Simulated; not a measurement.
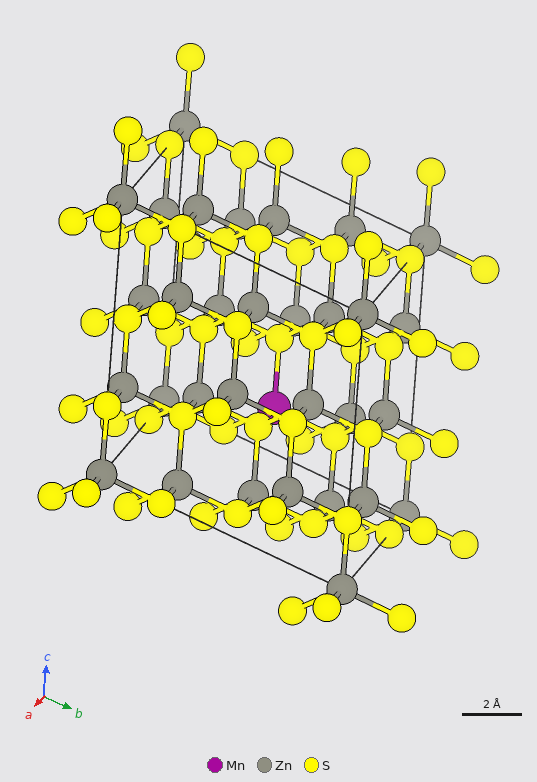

**Figure 1.** The input geometry (ball-and-stick view of the cell of the calculation, seen slightly off an axis; bonded neighbours outside the cell are drawn too).

## Geometry relaxation of MnZn$_{15}$S$_{16}$ (charge +1) (part 1 of 3)

System: MnZn$_{15}$S$_{16}$ (defect cell, 32 atoms in the cell, total charge +1).
Method: DFT PBE, scalar-relativistic, plane waves, PAW, spin-polarised.

The structure derives from a Materials Project entry. It belongs to a series of runs on one base structure; here: Mn on a Zn site (a), charge +1, atoms relaxed at the host's cell. Figures and captions count atoms from 1; the log counts them from 0 in places.

Input
```yaml
crystal:
  lattice:
    - [-5.4423087469, -5.4423087469, 5.4423087469]
    - [5.4423087469, 5.4423087469, 5.4423087469]
    - [-5.4423087469, 5.4423087469, -5.4423087469]
  atoms:
    - { symbol: Mn, position: [0.25, 0.5, 0.25], spin: 4.0 }
    - { symbol: Zn, position: [0.5009325065, 0.5, -0.0005112] }
    - { symbol: Zn, position: [0.25, 0.7509325065, -0.0005112] }
    - { symbol: Zn, position: [0.75, 0.5, 0.75] }
    - { symbol: Zn, position: [0.5005112, 0.7505112, 0.7514437065] }
    - { symbol: Zn, position: [0.25, 0.0, 0.75] }
    - { symbol: Zn, position: [-0.0005112, 0.5, 0.5009325065] }
    - { symbol: Zn, position: [0.7514437065, 0.7505112, 0.5005112] }
    - { symbol: Zn, position: [0.5005112, 0.0014437065, 0.5005112] }
    - { symbol: Zn, position: [0.25, 0.2494888, 0.5009325065] }
    - { symbol: Zn, position: [-0.0005112, 0.7509325065, 0.25] }
    - { symbol: Zn, position: [0.75, 0.0, 0.25] }
    - { symbol: Zn, position: [0.5009325065, 0.2494888, 0.25] }
    - { symbol: Zn, position: [-0.0009325065, -0.0014437065, -0.0009325065] }
    - { symbol: Zn, position: [0.7485562935, 0.2490674935, -0.0009325065] }
    - { symbol: Zn, position: [-0.0009325065, 0.2490674935, 0.7485562935] }
    - { symbol: S, position: [-0.0037082243, 0.2462917757, -0.0037082243] }
    - { symbol: S, position: [0.25, 0.2498030482, 0.7505901108] }
    - { symbol: S, position: [-0.0001969518, 0.5, 0.7505901108] }
    - { symbol: S, position: [0.5001969518, 0.2507870627, 0.5001969518] }
    - { symbol: S, position: [0.25, 0.5, 0.5037082243] }
    - { symbol: S, position: [0.0007870627, 0.7501969518, 0.5001969518] }
    - { symbol: S, position: [0.7505901108, 0.2498030482, 0.25] }
    - { symbol: S, position: [0.5037082243, 0.5, 0.25] }
    - { symbol: S, position: [0.25, 0.7537082243, 0.25] }
    - { symbol: S, position: [-0.0001969518, 0.0005901108, 0.25] }
    - { symbol: S, position: [0.7505901108, 0.5, -0.0001969518] }
    - { symbol: S, position: [0.5001969518, 0.7501969518, 0.0007870627] }
    - { symbol: S, position: [0.25, 0.0005901108, -0.0001969518] }
    - { symbol: S, position: [0.7494098892, 0.7492129373, 0.7494098892] }
    - { symbol: S, position: [0.4992129373, -0.0005901108, 0.7494098892] }
    - { symbol: S, position: [0.7494098892, -0.0005901108, 0.4992129373] }
  host:
    lattice:
      - [0.0, 2.7211543734, 2.7211543734]
      - [2.7211543734, 0.0, 2.7211543734]
      - [2.7211543734, 2.7211543734, 0.0]
    atoms:
      - { symbol: Zn, position: [0.0, 0.0, 0.0] }
      - { symbol: S, position: [0.25, 0.25, 0.25] }
total_charge: 1
basis:
  ecutwfc: 420
  xc_grid: 2
kpoints:
  mp_grid: { grid: [2, 2, 2], shift: [0.5, 0.5, 0.5] }
hamiltonian:
  xc: pbe
scf:
  occupations: { method: gaussian, width: 0.01 }
output:
  forces: true
  stress: false
  eigenvalues: true
  populations: true
  charged_corrections:
    defect_position: [0.25, 0.5, 0.25]
    epsilon: [[9.3732, 0.0, 0.0], [0.0, 9.3732, 0.0], [0.0, 0.0, 9.3732]]
  write_density: true
  write_potential: true
  elf: true
  volumetric_format: npy
magnetization:
  spin_polarized: true
relax:
  adjacent_minimum: "off"
  f_tol: 0.025
  max_steps: 45
```

Launch command:
```bash
dft run input.yaml --threads 4 --pin off --max-ram 6144MiB --backend cpu --events-out ev --progress --plain --runs-dir out
```

What the program printed
```
Engine: dft, aarch64-unknown-linux-gnu
Pseudopotentials: kind: paw
Pseudopotential: Mn, paw, valence charge 15, recommended cutoff 420 eV (normal), Mn.paw
Pseudopotential: Zn, paw, valence charge 12, recommended cutoff 420 eV (normal), Zn.paw
Pseudopotential: S, paw, valence charge 6, recommended cutoff 420 eV (normal), S.paw
Functional definition: PBE
  parameter kappa = 0.804
  parameter beta = 0.06672455060314922
  exchange = pbe_x(kappa = kappa, mu = beta*pi^2/3)
  correlation = pbe_c(beta = beta)
Crystal: 32 atoms, lattice volume = 644.777 Å³
Basis set: ecut = 420 eV, 12623 PW (Γ), exchange–correlation on 128×128×128 points (8 copies of the dense FFT grid, shifted against one another)
Bands: 179, of which v1, the nominal top of the filled ones, is band 145 counted from 1 (144 counted from 0)
Symmetry: 24 space group operations
Space group: I-43m (ITA 217), of the structure as read, at distance tolerance 8.6e-5 Å
Magnetic group: BNS 217.78 (UNI 1580), of the structure as read, at distance tolerance 8.6e-5 Å
k-points: 2 of 8 (time reversal used)
Non-local potential: Mn, projectors of the file, l = 0: 3, l = 1: 2, l = 2: 3, l = 3: 1
Non-local potential: Zn, projectors of the file, l = 0: 2, l = 1: 2, l = 2: 3, l = 3: 1
Non-local potential: S, projectors of the file, l = 0: 2, l = 1: 2, l = 2: 2
PAW form: soft (Blöchl's): semilocal exchange-correlation on the pseudo side does not see the compensation charge
PAW one-centre angular grid: Mn, 590 points (default); XC on 64 Gauss nodes
PAW one-centre angular grid: Zn, 590 points (default); XC on 64 Gauss nodes
PAW one-centre angular grid: S, 110 points (default); XC on 64 Gauss nodes
Initial density: superposition of atomic densities (chi_scale 0.1, normalization cell, long waves kept (reshape's long-wave potential 0.05 eV rms))
Starting moments: Σ|m| = 4 μB on 1 of 32 sites
Initial wavefunctions: pseudopotential atomic-orbital guess
Functional: x = pbe(κ = 0.804, μ = 0.2195149727645171), c = pbe(β = 0.06672455060314922)
SCF iter   1: F=—  HF=-68151.249589 eV  |F-HF|=—  |Δ(HF+E_count)|=         —  Δρ=3.41e-2 (↑3.41e-2 ↓2.63e-2)  dr2=1.93e1  dr2_m=3.43e-1  M=4.000 μB ∫|m|=4.892 μB  β_m=0.30  ethr=3.10e-3  ⟨swp⟩=6.0  Hψ=2605  notcnv=0  defer=8
Mixer restart at iter 1: flushing history
preconditioner: auto → Resta (q_TF=auto, 2.388 Å⁻¹)  ε∞=6.3  [insulator: Δε(μ)=0.013 eV  Ē_g=10.683 eV  σ=0.010 eV  W_gap=0.56  n_scr=140 (ndim 8)  ℏωp=24.6 eV  f_vac=0.000  D(μ)=93.63/eV (n_scr^D=1480)  ε∞_Penn≈6.3]
spin=Collinear: Resta preconditioning applied to the charge; magnetization (m = ρ↑ − ρ↓) channel mixes plain (no charge-response kernel on spin).
SCF iter   2: F=—  HF=-68149.526778 eV  |F-HF|=—  |Δ(HF+E_count)|=    1.72e0  Δρ=1.44e-2 (↑1.44e-2 ↓1.42e-2)  dr2=4.18e0  dr2_m=3.81e-2  M=4.000 μB ∫|m|=4.559 μB  β_m=0.38  ethr=3.10e-3  ⟨swp⟩=3.2  Hψ=1452  notcnv=0  defer=111
SCF iter   3: F=—  HF=-68148.763684 eV  |F-HF|=—  |Δ(HF+E_count)|=   7.63e-1  Δρ=7.11e-3 (↑7.05e-3 ↓7.11e-3)  dr2=1.19e0  dr2_m=1.09e-2  M=4.000 μB ∫|m|=4.608 μB  β_m=0.54  ethr=1.44e-3  ⟨swp⟩=2.0  Hψ=784  notcnv=0  defer=111
SCF iter   4: F=—  HF=-68148.590208 eV  |F-HF|=—  |Δ(HF+E_count)|=   1.73e-1  Δρ=2.39e-3 (↑2.39e-3 ↓1.84e-3)  dr2=1.12e-1  dr2_m=1.23e-3  M=4.000 μB ∫|m|=4.639 μB  β_m=0.63  ethr=4.11e-4  ⟨swp⟩=3.8  Hψ=1388  notcnv=0  defer=111
SCF iter   5: F=—  HF=-68148.639216 eV  |F-HF|=—  |Δ(HF+E_count)|=         —  Δρ=1.73e-3 (↑1.69e-3 ↓1.73e-3)  dr2=4.48e-2  dr2_m=6.71e-4  M=4.000 μB ∫|m|=4.676 μB  β_m=0.63  ethr=3.86e-5  ⟨swp⟩=2.8  Hψ=1384  notcnv=0  defer=111
Mixer restart at iter 5: flushing history
SCF iter   6: F=—  HF=-68148.648469 eV  |F-HF|=—  |Δ(HF+E_count)|=   9.25e-3  Δρ=7.40e-4 (↑6.83e-4 ↓7.40e-4)  dr2=1.38e-2  dr2_m=1.96e-4  M=4.000 μB ∫|m|=4.678 μB  β_m=0.57  ethr=1.55e-5  ⟨swp⟩=2.2  Hψ=1242  notcnv=0  defer=111
SCF iter   7: F=—  HF=-68148.646124 eV  |F-HF|=—  |Δ(HF+E_count)|=   2.35e-3  Δρ=5.31e-4 (↑5.31e-4 ↓5.31e-4)  dr2=5.92e-3  dr2_m=1.70e-4  M=4.000 μB ∫|m|=4.685 μB  β_m=0.70  ethr=4.75e-6  ⟨swp⟩=2.0  Hψ=1295  notcnv=0  defer=111
SCF iter   8: F=—  HF=-68148.650861 eV  |F-HF|=—  |Δ(HF+E_count)|=   4.74e-3  Δρ=1.86e-4 (↑1.86e-4 ↓1.61e-4)  dr2=9.74e-4  dr2_m=4.74e-6  M=4.000 μB ∫|m|=4.686 μB  β_m=0.77  ethr=2.04e-6  ⟨swp⟩=2.0  Hψ=1149  notcnv=0  defer=111
SCF iter   9: F=—  HF=-68148.652057 eV  |F-HF|=—  |Δ(HF+E_count)|=   1.20e-3  Δρ=1.63e-4 (↑1.63e-4 ↓7.07e-5)  dr2=3.81e-4  dr2_m=1.61e-5  M=4.000 μB ∫|m|=4.691 μB  β_m=0.67  ethr=3.36e-7  ⟨swp⟩=2.0  Hψ=1321  notcnv=0  defer=111
SCF iter  10: F=—  HF=-68148.652185 eV  |F-HF|=—  |Δ(HF+E_count)|=   1.29e-4  Δρ=5.23e-5 (↑5.23e-5 ↓1.73e-5)  dr2=1.67e-5  dr2_m=2.99e-6  M=4.000 μB ∫|m|=4.689 μB  β_m=0.83  ethr=1.31e-7  ⟨swp⟩=2.0  Hψ=1316  notcnv=0  defer=111
SCF iter  11: F=—  HF=-68148.652203 eV  |F-HF|=—  |Δ(HF+E_count)|=   1.74e-5  Δρ=1.34e-5 (↑1.34e-5 ↓4.88e-6)  dr2=1.49e-6  dr2_m=1.96e-7  M=4.000 μB ∫|m|=4.689 μB  β_m=0.92  ethr=5.75e-9  ⟨swp⟩=2.0  Hψ=1303  notcnv=0  defer=111
SCF iter  12: F=-68148.652204 eV  HF=-68148.652204 eV  |F-HF|=2.33e-9  |Δ(HF+E_count)|=   1.46e-6  Δρ=2.49e-6 (↑2.49e-6 ↓1.92e-6)  dr2=1.09e-7  dr2_m=1.53e-9  M=4.000 μB ∫|m|=4.689 μB  ethr=5.12e-10  ⟨swp⟩=16.0  Hψ=6683  notcnv=0
SCF 1 converged in 12 iterations: F = -68148.652204 eV  dr2 = 1.09e-7
  greatest PAW one-centre occupation: 1.002 electrons in one spin orbital (limit 2), on the Mn atom at site 0 (counted from 0), in its partial waves of l = 1
relax step   1: F+E_penalty+E_count = -68148.65220416 eV  Δ(F+E_penalty+E_count) = +0.000e0 eV  max|allowed force component| = 2.865e-1 eV/Å  Δτ_max = 0.0000 Å  (12 SCF iters, dr2 threshold 1.56e-5 eV, accepted)
Initial density: handed on by an earlier stage of this run
Starting moments: Σ|m| = 4 μB on 1 of 32 sites; this step starts from the density that it was given
Initial wavefunctions: those handed on with the density
iter 1 solved again at ethr=2.41e-6 eV; its pass at ethr=3.10e-3 eV (dr2=6.98e-3 eV) is discarded
SCF iter   1: F=—  HF=-68148.710590 eV  |F-HF|=—  |Δ(HF+E_count)|=         —  Δρ=1.59e-3 (↑1.59e-3 ↓8.38e-4)  dr2=7.39e-3  dr2_m=6.95e-3  M=4.000 μB ∫|m|=4.594 μB  β_m=0.65  ethr=2.41e-6  ⟨swp⟩=2.0  Hψ=1926  notcnv=0  defer=111
preconditioner: auto → Resta (q_TF=auto, 2.388 Å⁻¹)  ε∞=6.7  [insulator: Δε(μ)=0.062 eV  Ē_g=10.247 eV  σ=0.010 eV  W_gap=0.83  n_scr=140 (ndim 8)  ℏωp=24.6 eV  f_vac=0.032  D(μ)=53.00/eV (n_scr^D=626)  ε∞_Penn≈6.7]
spin=Collinear: Resta preconditioning applied to the charge; magnetization (m = ρ↑ − ρ↓) channel mixes plain (no charge-response kernel on spin).
SCF iter   2: F=—  HF=-68148.706805 eV  |F-HF|=—  |Δ(HF+E_count)|=   3.79e-3  Δρ=3.94e-4 (↑2.20e-4 ↓3.94e-4)  dr2=1.75e-3  dr2_m=1.47e-4  M=4.000 μB ∫|m|=4.602 μB  β_m=0.49  ethr=2.41e-6  ⟨swp⟩=2.8  Hψ=1334  notcnv=0  defer=111
SCF iter   3: F=—  HF=-68148.707627 eV  |F-HF|=—  |Δ(HF+E_count)|=   8.22e-4  Δρ=2.54e-4 (↑2.21e-4 ↓2.54e-4)  dr2=4.94e-4  dr2_m=2.53e-4  M=4.000 μB ∫|m|=4.595 μB  β_m=0.64  ethr=6.03e-7  ⟨swp⟩=2.5  Hψ=1327  notcnv=0  defer=111
SCF iter   4: F=—  HF=-68148.708258 eV  |F-HF|=—  |Δ(HF+E_count)|=   6.32e-4  Δρ=9.07e-5 (↑5.75e-5 ↓9.07e-5)  dr2=2.96e-4  dr2_m=4.35e-6  M=4.000 μB ∫|m|=4.592 μB  β_m=0.82  ethr=1.70e-7  ⟨swp⟩=2.0  Hψ=1251  notcnv=0  defer=111
SCF iter   5: F=—  HF=-68148.708381 eV  |F-HF|=—  |Δ(HF+E_count)|=   1.22e-4  Δρ=7.51e-5 (↑7.27e-5 ↓7.51e-5)  dr2=9.30e-5  dr2_m=8.99e-7  M=4.000 μB ∫|m|=4.588 μB  β_m=0.68  ethr=1.02e-7  ⟨swp⟩=2.0  Hψ=1304  notcnv=0  defer=111
SCF iter   6: F=—  HF=-68148.708282 eV  |F-HF|=—  |Δ(HF+E_count)|=   9.93e-5  Δρ=4.85e-5 (↑4.85e-5 ↓2.25e-5)  dr2=1.72e-5  dr2_m=2.01e-6  M=4.000 μB ∫|m|=4.586 μB  β_m=0.82  ethr=3.21e-8  ⟨swp⟩=2.0  Hψ=1308  notcnv=0  defer=111
SCF iter   7: F=—  HF=-68148.708326 eV  |F-HF|=—  |Δ(HF+E_count)|=   4.41e-5  Δρ=1.08e-5 (↑1.08e-5 ↓6.40e-6)  dr2=1.70e-6  dr2_m=4.09e-8  M=4.000 μB ∫|m|=4.587 μB  β_m=0.91  ethr=5.93e-9  ⟨swp⟩=2.0  Hψ=1308  notcnv=0  defer=111
SCF iter   8: F=-68148.708328 eV  HF=-68148.708330 eV  |F-HF|=2.06e-6  |Δ(HF+E_count)|=   4.13e-6  Δρ=7.57e-6 (↑7.57e-6 ↓7.43e-6)  dr2=2.14e-6  dr2_m=3.63e-9  M=4.000 μB ∫|m|=4.588 μB  ethr=5.86e-10  ⟨swp⟩=12.2  Hψ=5838  notcnv=0
SCF 2 converged in 8 iterations: F = -68148.708328 eV  dr2 = 2.14e-6
relax step   2: F+E_penalty+E_count = -68148.70832770 eV  Δ(F+E_penalty+E_count) = -5.612e-2 eV  max|allowed force component| = 1.561e-1 eV/Å  Δτ_max = 0.0293 Å  (8 SCF iters, dr2 threshold 5.13e-6 eV, accepted)
SCF iter   1: F=—  HF=-68148.737442 eV  |F-HF|=—  |Δ(HF+E_count)|=         —  Δρ=1.74e-3 (↑1.74e-3 ↓1.37e-3)  dr2=2.06e-2  dr2_m=5.34e-3  M=4.000 μB ∫|m|=4.498 μB  β_m=0.65  ethr=6.27e-5  ⟨swp⟩=3.2  Hψ=1479  notcnv=0  defer=111
preconditioner: auto → Resta (q_TF=auto, 2.388 Å⁻¹)  ε∞=6.7  [insulator: Δε(μ)=0.065 eV  Ē_g=10.256 eV  σ=0.010 eV  W_gap=0.83  n_scr=140 (ndim 8)  ℏωp=24.6 eV  f_vac=0.031  D(μ)=53.00/eV (n_scr^D=626)  ε∞_Penn≈6.7]
spin=Collinear: Resta preconditioning applied to the charge; magnetization (m = ρ↑ − ρ↓) channel mixes plain (no charge-response kernel on spin).
SCF iter   2: F=—  HF=-68148.728882 eV  |F-HF|=—  |Δ(HF+E_count)|=   8.56e-3  Δρ=5.16e-4 (↑3.95e-4 ↓5.16e-4)  dr2=3.21e-3  dr2_m=2.09e-4  M=4.000 μB ∫|m|=4.499 μB  β_m=0.55  ethr=7.09e-6  ⟨swp⟩=2.5  Hψ=1437  notcnv=0  defer=111
SCF iter   3: F=—  HF=-68148.729125 eV  |F-HF|=—  |Δ(HF+E_count)|=   2.43e-4  Δρ=2.56e-4 (↑2.56e-4 ↓2.09e-4)  dr2=6.39e-4  dr2_m=2.04e-4  M=4.000 μB ∫|m|=4.491 μB  β_m=0.59  ethr=1.11e-6  ⟨swp⟩=2.5  Hψ=1327  notcnv=0  defer=111
SCF iter   4: F=—  HF=-68148.729232 eV  |F-HF|=—  |Δ(HF+E_count)|=   1.07e-4  Δρ=9.88e-5 (↑6.32e-5 ↓9.88e-5)  dr2=3.13e-4  dr2_m=1.16e-5  M=4.000 μB ∫|m|=4.489 μB  β_m=0.78  ethr=2.20e-7  ⟨swp⟩=2.0  Hψ=1260  notcnv=0  defer=111
SCF iter   5: F=—  HF=-68148.729286 eV  |F-HF|=—  |Δ(HF+E_count)|=   5.36e-5  Δρ=6.94e-5 (↑6.94e-5 ↓6.94e-5)  dr2=9.42e-5  dr2_m=8.54e-8  M=4.000 μB ∫|m|=4.486 μB  β_m=0.63  ethr=1.08e-7  ⟨swp⟩=2.0  Hψ=1228  notcnv=0  defer=111
SCF iter   6: F=—  HF=-68148.729232 eV  |F-HF|=—  |Δ(HF+E_count)|=   5.39e-5  Δρ=2.47e-5 (↑2.47e-5 ↓1.30e-5)  dr2=4.97e-6  dr2_m=7.51e-7  M=4.000 μB ∫|m|=4.485 μB  β_m=0.77  ethr=3.25e-8  ⟨swp⟩=2.0  Hψ=1308  notcnv=0  defer=111
SCF iter   7: F=—  HF=-68148.729240 eV  |F-HF|=—  |Δ(HF+E_count)|=   7.80e-6  Δρ=8.54e-6 (↑8.54e-6 ↓7.78e-6)  dr2=1.88e-6  dr2_m=4.67e-9  M=4.000 μB ∫|m|=4.485 μB  β_m=0.88  ethr=1.71e-9  ⟨swp⟩=2.0  Hψ=1282  notcnv=0  defer=111
SCF iter   8: F=—  HF=-68148.729243 eV  |F-HF|=—  |Δ(HF+E_count)|=   3.18e-6  Δρ=4.26e-6 (↑3.32e-6 ↓4.26e-6)  dr2=4.97e-7  dr2_m=6.16e-9  M=4.000 μB ∫|m|=4.485 μB  β_m=0.94  ethr=6.48e-10  ⟨swp⟩=2.0  Hψ=1292  notcnv=0  defer=111
SCF iter   9: F=-68148.729243 eV  HF=-68148.729244 eV  |F-HF|=6.65e-7  |Δ(HF+E_count)|=   6.02e-7  Δρ=4.83e-6 (↑4.83e-6 ↓4.64e-6)  dr2=3.26e-7  dr2_m=3.66e-9  M=4.000 μB ∫|m|=4.485 μB  ethr=1.71e-10  ⟨swp⟩=13.0  Hψ=5775  notcnv=0
SCF 3 converged in 9 iterations: F = -68148.729243 eV  dr2 = 3.26e-7
relax step   3: F+E_penalty+E_count = -68148.72924291 eV  Δ(F+E_penalty+E_count) = -2.092e-2 eV  max|allowed force component| = 4.399e-2 eV/Å  Δτ_max = 0.0271 Å  (9 SCF iters, dr2 threshold 1.52e-6 eV, accepted)
SCF iter   1: F=—  HF=-68148.736834 eV  |F-HF|=—  |Δ(HF+E_count)|=         —  Δρ=7.25e-4 (↑7.25e-4 ↓5.93e-4)  dr2=4.23e-3  dr2_m=5.35e-4  M=4.000 μB ∫|m|=4.469 μB  β_m=0.65  ethr=1.81e-5  ⟨swp⟩=3.2  Hψ=1478  notcnv=0  defer=111
preconditioner: auto → Resta (q_TF=auto, 2.388 Å⁻¹)  ε∞=6.7  [insulator: Δε(μ)=0.064 eV  Ē_g=10.245 eV  σ=0.010 eV  W_gap=0.83  n_scr=140 (ndim 8)  ℏωp=24.6 eV  f_vac=0.031  D(μ)=53.00/eV (n_scr^D=626)  ε∞_Penn≈6.7]
spin=Collinear: Resta preconditioning applied to the charge; magnetization (m = ρ↑ − ρ↓) channel mixes plain (no charge-response kernel on spin).
SCF iter   2: F=—  HF=-68148.735461 eV  |F-HF|=—  |Δ(HF+E_count)|=   1.37e-3  Δρ=2.21e-4 (↑2.14e-4 ↓2.21e-4)  dr2=6.14e-4  dr2_m=4.72e-6  M=4.000 μB ∫|m|=4.474 μB  β_m=0.53  ethr=1.46e-6  ⟨swp⟩=2.0  Hψ=1425  notcnv=0  defer=111
SCF iter   3: F=—  HF=-68148.735651 eV  |F-HF|=—  |Δ(HF+E_count)|=   1.90e-4  Δρ=1.16e-4 (↑1.07e-4 ↓1.16e-4)  dr2=1.65e-4  dr2_m=2.33e-5  M=4.000 μB ∫|m|=4.472 μB  β_m=0.65  ethr=2.12e-7  ⟨swp⟩=2.0  Hψ=1317  notcnv=0  defer=111
SCF iter   4: F=—  HF=-68148.735811 eV  |F-HF|=—  |Δ(HF+E_count)|=   1.60e-4  Δρ=5.80e-5 (↑3.19e-5 ↓5.80e-5)  dr2=9.08e-5  dr2_m=2.46e-6  M=4.000 μB ∫|m|=4.472 μB  β_m=0.82  ethr=5.69e-8  ⟨swp⟩=2.2  Hψ=1242  notcnv=0  defer=111
SCF iter   5: F=—  HF=-68148.735892 eV  |F-HF|=—  |Δ(HF+E_count)|=   8.10e-5  Δρ=4.01e-5 (↑3.78e-5 ↓4.01e-5)  dr2=2.44e-5  dr2_m=1.37e-6  M=4.000 μB ∫|m|=4.471 μB  β_m=0.74  ethr=3.13e-8  ⟨swp⟩=2.0  Hψ=1308  notcnv=0  defer=111
SCF iter   6: F=—  HF=-68148.735879 eV  |F-HF|=—  |Δ(HF+E_count)|=   1.22e-5  Δρ=3.12e-5 (↑3.12e-5 ↓1.53e-5)  dr2=5.47e-6  dr2_m=1.47e-6  M=4.000 μB ∫|m|=4.470 μB  β_m=0.72  ethr=8.43e-9  ⟨swp⟩=2.0  Hψ=1295  notcnv=0  defer=111
SCF iter   7: F=—  HF=-68148.735879 eV  |F-HF|=—  |Δ(HF+E_count)|=   6.13e-7  Δρ=1.31e-5 (↑1.31e-5 ↓3.88e-6)  dr2=9.96e-7  dr2_m=1.95e-7  M=4.000 μB ∫|m|=4.470 μB  β_m=0.86  ethr=1.89e-9  ⟨swp⟩=2.0  Hψ=1281  notcnv=0  defer=111
SCF iter   8: F=—  HF=-68148.735880 eV  |F-HF|=—  |Δ(HF+E_count)|=   9.06e-7  Δρ=3.59e-6 (↑3.59e-6 ↓2.04e-6)  dr2=1.98e-7  dr2_m=4.28e-9  M=4.000 μB ∫|m|=4.470 μB  β_m=0.93  ethr=3.43e-10  ⟨swp⟩=2.0  Hψ=1292  notcnv=0  defer=111
SCF iter   9: F=—  HF=-68148.735880 eV  |F-HF|=—  |Δ(HF+E_count)|=   2.01e-7  Δρ=7.77e-7 (↑6.49e-7 ↓7.77e-7)  dr2=1.79e-8  dr2_m=1.00e-10  M=4.000 μB ∫|m|=4.470 μB  β_m=0.96  ethr=6.82e-11  ⟨swp⟩=2.0  Hψ=1292  notcnv=0  defer=111
SCF iter  10: F=-68148.735880 eV  HF=-68148.735880 eV  |F-HF|=3.14e-8  |Δ(HF+E_count)|=   2.39e-8  Δρ=9.83e-7 (↑9.40e-7 ↓9.83e-7)  dr2=1.97e-8  dr2_m=4.30e-11  M=4.000 μB ∫|m|=4.470 μB  ethr=6.18e-12  ⟨swp⟩=11.0  Hψ=5121  notcnv=0
SCF 4 converged in 10 iterations: F = -68148.735880 eV  dr2 = 1.97e-8
relax step   4: F+E_penalty+E_count = -68148.73587990 eV  Δ(F+E_penalty+E_count) = -6.637e-3 eV  max|allowed force component| = 6.355e-3 eV/Å  Δτ_max = 0.0129 Å  (10 SCF iters, accepted)
```

A run of the PBE relaxation behind this (32 atoms in its input) took 2.9 min on 4 threads of Arm Neoverse V1, with a peak memory of 2.4 GiB. The machine was shared with other jobs. The program was a development build.
